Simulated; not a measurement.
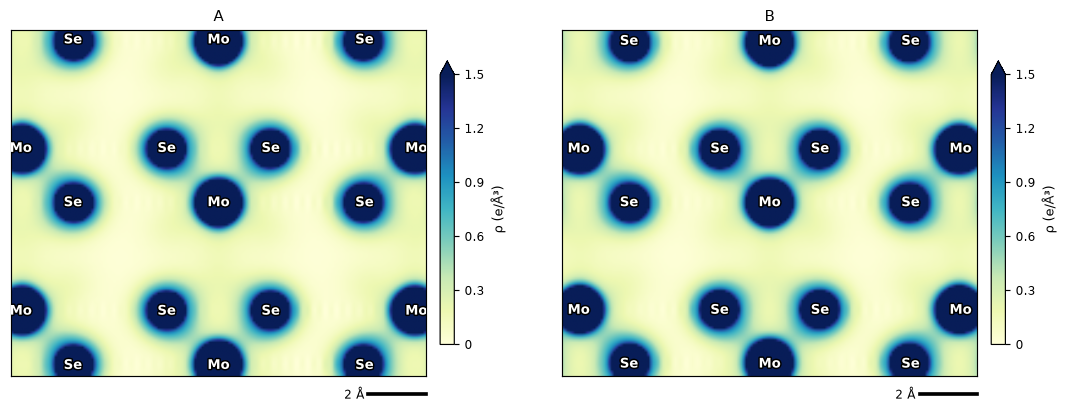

MoSe$_{2}$. The valence charge density (pseudo) of two cells that differ in size and shape, on the (110) plane of each (indices in the axes of the calculation cell), at one length scale and on one colour scale; one has 19.7 and the other 20.8 Å³ an atom.

The calculation used DFT PBE+D3(BJ), scalar-relativistic, plane waves, PAW.

Core electrons are frozen (PAW), and the valence fields are smoothed inside the atomic spheres.

The larger cell:

```cif
data_structure
_symmetry_space_group_name_H-M 'P 1'
_symmetry_Int_Tables_number 1
_cell_length_a 3.2460
_cell_length_b 3.2460
_cell_length_c 13.6642
_cell_angle_alpha 90.000
_cell_angle_beta 90.000
_cell_angle_gamma 120.000
_cell_volume 124.69
loop_
_atom_site_label
_atom_site_type_symbol
_atom_site_fract_x
_atom_site_fract_y
_atom_site_fract_z
_atom_site_occupancy
Mo1 Mo 0.33333 0.66667 0.25000 1
Mo2 Mo 0.66667 0.33333 0.75000 1
Se1 Se 0.33333 0.66667 0.61850 1
Se2 Se 0.66667 0.33333 0.11850 1
Se3 Se 0.33333 0.66667 0.88150 1
Se4 Se 0.66667 0.33333 0.38150 1
```

The smaller cell: a = 3.219 Å, b = 3.219 Å, c = 13.192 Å, α = 90.00°, β = 90.00°, γ = 120.00°.

Which panel shows the smaller cell, and what does the compression change?

Panel B is the smaller cell, by 5 % in volume. From the larger cell to the smaller, the shortest Mo–Se contact goes from 2.60 to 2.54 Å, and the density at its midpoint from 0.47 to 0.52 e/Å³; the pressure goes from −7 to −0.8 GPa; the Kohn–Sham gap goes from 0.73 eV to 0.86 eV.

PAW datasets: the set soft_1.

Time and hardware: of two timed runs behind this (PBE+D3(BJ) single point; inputs of 6 atoms), the shorter took 26 s of wall time and the longer 27 s, on 2 threads of Arm Neoverse N1. Launch command: `dft run input.yaml --threads 2 --pin off --max-ram 4096MiB --backend cpu --events-out ev --progress --plain --runs-dir out`. The hosts were shared, so the times are rough. The program was a development build.
